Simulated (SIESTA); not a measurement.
## Te: 7 runs along one coordinate

System: Te (3 atoms in the cell).
Method: Kohn-Sham DFT of a periodic cell, PBEsol, PseudoDojo 0.4 standard, converted to PSML, no spin polarisation (SIESTA 5.4.2).

The 7 runs differ only in the geometry, by an even scaling of the cell at fixed fractional positions. The structure derives from an entry of the Crystallography Open Database.

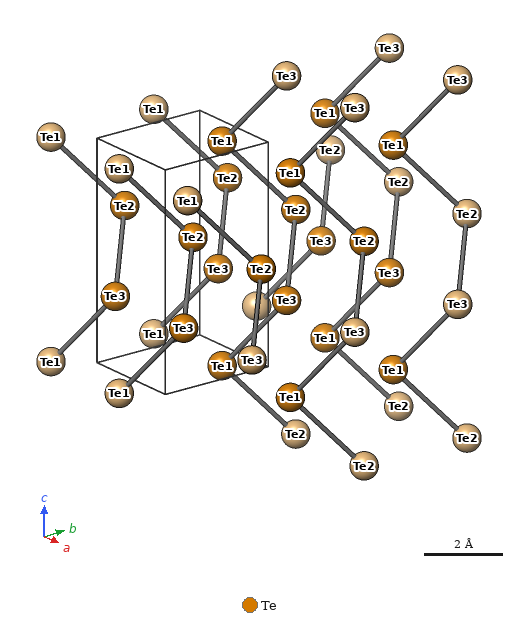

Figure 1. The structure of run 4 (ball-and-stick view of the cell of the calculation, repeated 2 × 2 × 1, seen slightly off an axis; neighbours outside the cell are drawn fainter; atoms are numbered from 1 in the order of the input).

**Input of run 4**
```
SystemName                      Tellurium
SystemLabel                     Te
NumberOfSpecies                 1
NumberOfAtoms                   3
%block ChemicalSpeciesLabel
  1  52 Te
%endblock ChemicalSpeciesLabel

LatticeConstant                 1.0 Ang
%block LatticeVectors
     4.4540000000     0.0000000000     0.0000000000
    -2.2270000000     3.8572771485     0.0000000000
     0.0000000000     0.0000000000     5.9240000000
%endblock LatticeVectors
AtomicCoordinatesFormat         Fractional
%block AtomicCoordinatesAndAtomicSpecies
     0.7310000000     0.7310000000     0.0000000000  1  Te
     0.0000000000     0.2690000000     0.6666666667  1  Te
     0.2690000000     0.0000000000     0.3333333333  1  Te
%endblock AtomicCoordinatesAndAtomicSpecies

%block kgrid.MonkhorstPack
    7   0   0  0.0
    0   7   0  0.0
    0   0   5  0.0
%endblock kgrid.MonkhorstPack
XC.Functional                   GGA
XC.Authors                      PBEsol
PAO.BasisSize                   DZP
PAO.EnergyShift                 0.003 Ry
Mesh.Cutoff                     500 Ry
OccupationFunction              FD
ElectronicTemperature           0.05 eV
MaxSCFIterations                120
SCF.MustConverge                false
SCF.Mixer.Method                Pulay
SCF.Mixer.Weight                0.25
SCF.Mixer.History               8
SCF.DM.Tolerance                5.0e-05
SCF.H.Tolerance                 1.0e-03 eV
WriteForces                     true
Charge.Mulliken                 end
BandLinesScale                  ReciprocalLatticeVectors
%block BandLines
    1    0.000000   0.000000   0.000000  \Gamma
   11    0.500000   0.000000   0.000000  M
    6    0.333333   0.333333   0.000000  K
   12    0.000000   0.000000   0.000000  \Gamma
    7    0.000000   0.000000   0.500000  A
   11    0.500000   0.000000   0.500000  L
    6    0.333333   0.333333   0.500000  H
   12    0.000000   0.000000   0.500000  A
    1    0.500000   0.000000   0.500000  L
    7    0.500000   0.000000   0.000000  M
    1    0.333333   0.333333   0.000000  K
    7    0.333333   0.333333   0.500000  H
%endblock BandLines
%block PAO.Basis
  Te 4
  n=5 0 2
    5.613 0.000
  n=5 1 2
    7.253 0.000
  n=4 2 2
    3.260 0.000
  n=5 2 1
    7.253
%endblock PAO.Basis
```

Command:
```bash
siesta Te.fdf > Te.out 2>&1
```

Run 6 has the same physical settings and fractional positions; its lattice vectors (Å) are:
```
   4.512612    0.000000    0.000000
  -2.256306    3.908037    0.000000
   0.000000    0.000000    6.001956
```

**Results, with one run withheld**

```tsv
run	volume per atom (Å³)	free energy per atom, from the lowest run given (meV)	pressure (GPa)	gap on the mesh (eV)
1	31.890	25.70	3.94	0.54
2	32.568	12.11	2.53	0.55
3	33.247	3.85	1.42	0.56
4	33.925	0.00	0.39	0.56
5	34.604	0.86	−0.64	0.57
6	35.282	?	?	?
7	35.961	12.99	−2.18	0.57
```

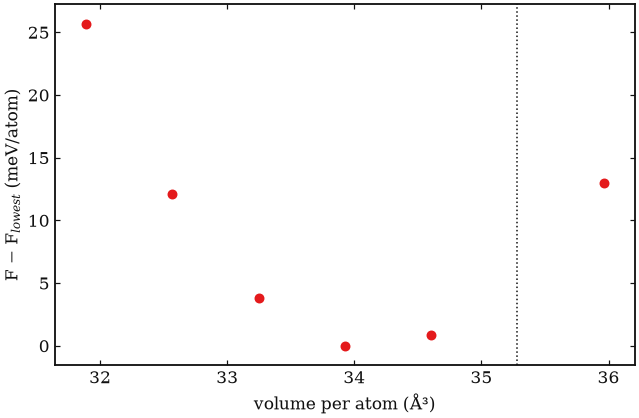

Figure 2. Free energy per atom of the runs given; the dotted line marks run 6.

What should run 6 give?

A cubic polynomial in V^(−2/3) (the Birch–Murnaghan form), fitted to the 6 runs given, misses them by at most 0.15 meV per atom. With x = V^(−2/3) − 0.09593 Å⁻², it reads F = 1.0533 + 2431.6 x + 1.2963e+06 x² + 3.2772e+06 x³ (meV per atom). At run 6 it gives 5.18 meV per atom, and the run itself gives 5.34. The slope of the fit gives a pressure −dF/dV of −1.46 GPa there, and the run prints −1.44 GPa. The fit has its minimum at 34.158 Å³ per atom, where V d²F/dV² gives 48.4 GPa. Cell shape and fractional positions are held, so this is the stiffness under even scaling; the relaxed bulk modulus wasn't computed and can be far lower in a crystal of layers, chains or molecules like this one.

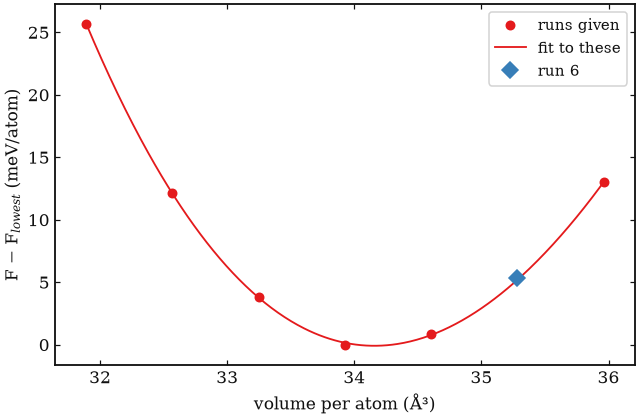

Figure 3. The fit and the withheld run.

**Some lines of the output (run 6)**
```
[...]
outcell: Cell volume (Ang**3)        :    105.8472
stepf: Fermi-Dirac step function
siesta: Etot    =     -8543.800123
siesta: FreeEng =     -8543.800197
        iscf     Eharris(eV)        E_KS(eV)     FreeEng(eV)     dDmax    Ef(eV) dHmax(eV)
siesta: E_KS(eV) =            -8543.9318
siesta: E_KS - E_eggbox =     -8543.9318
siesta: Etot    =     -8543.931752
siesta: FreeEng =     -8543.931909
siesta:         Fermi =      -4.054809
siesta: Cell volume =        105.847218 Ang**3
    Orbital volume contribution        =           2.676313 eV
```

Notes: Points of doubt noted for this run: mulliken charges of long orbitals. With a small basis of atomic orbitals these values can differ much from converged plane-wave results.

Wall times with 3 atoms in the input: PBEsol band structure, 19 s; PBEsol single point (6 runs), 20 to 22 s each. They ran on one thread of Arm Neoverse V2. Launch command of the longest: `siesta < Te.fdf > Te.out 2>&1`. The times give a sense of scale, and aren't a controlled comparison. The hosts were shared with other jobs.
